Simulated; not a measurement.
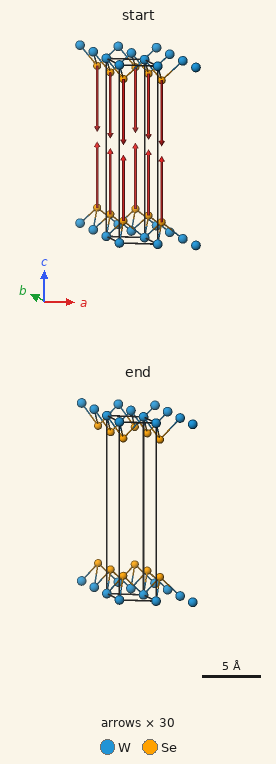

The structure of crystalline WSe₂ (set up in P-6m2) before (top) and after (bottom) a relaxation, at one scale. The red arrows give the displacements (the part carried along by the change of the cell is left out), 30 times their true length.

A ball-and-stick model of the cell of the calculation, repeated 2 × 3 × 1 with one cell outlined, seen slightly off an axis.

Case: uniaxial strain along c of -6.0 %; a, b and atoms relaxed.

Theory: DFT r2SCAN, scalar-relativistic, plane waves, PAW.

The input:
```yaml
crystal:
  lattice:
    - [3.3640790601, 0.0, 0.0]
    - [-1.6820395301, 2.9133779264, 0.0]
    - [0.0, 0.0, 15.6591554341]
  atoms:
    - { symbol: W, position: [3.0e-10, -3.0e-10, 0.0] }
    - { symbol: Se, position: [0.3333333332, 0.6666666668, 0.1017414043] }
    - { symbol: Se, position: [0.3333333332, 0.6666666668, 0.8982585957] }
basis:
  ecutwfc: 500
kpoints:
  mp_grid: { grid: [12, 12, 2] }
hamiltonian:
  xc: r2scan
scf:
  occupations: { method: gaussian, width: 0.02 }
output:
  forces: true
  stress: true
  eigenvalues: true
relax:
  adjacent_minimum: "off"
  f_tol: 0.008
  max_steps: 40
  cell: { stress_tol: 0.015, fix: [c, angles] }
```

Command:
```bash
dft run input.yaml --threads 1 --pin off --max-ram 2560MiB --backend cpu --events-out ev --progress --plain --runs-dir out
```

Summarise the run.

Answer. The run was cut off at its time limit before the relaxation converged, so the last structure is only a point on the way. The energy rises by 0.152 eV per cell of the calculation in 0 accepted moves (1 points after the start). Largest force component: 0.98 eV/Å at the start, 1.5 eV/Å at the end. Pressure: 0.93 GPa at the start and −1.45 GPa at the end. The line search rejected the trial step at point 1 of the run, counted from 0. The largest moves relative to the cell, 0.19 Å, are those of Se2 and Se3. Se2 goes along +c. W stays in place. The volume changes by −8.1 %, with a = b 3.364 → 3.224 Å (−4.2 %), c unchanged at 15.659 Å. Among the contacts that change: Se2–Se3 3.186 → 3.575 Å, W1–W1 3.364 → 3.224 Å, W1–Se2 2.512 → 2.581 Å. Bond angles that change, for instance: Se2–W1–Se3 78.7° → 87.7°, Se2–W1–Se2 84.1° → 77.3°, W1–Se3–W1 84.1° → 77.3°. The space group stays P-6m2 (No. 187).

Limits of the set-up: without a dispersion correction the spacing of layers or molecules that only dispersion holds together is unreliable.

The r2SCAN cell relaxation behind this (3 atoms in its input) was stopped at its time limit after 5.6 min of wall time on one thread of Intel Xeon at 2.5 GHz (Skylake/Cascade Lake), with a peak memory of 0.87 GiB. The host was shared, so the time is rough. The program was a development build.
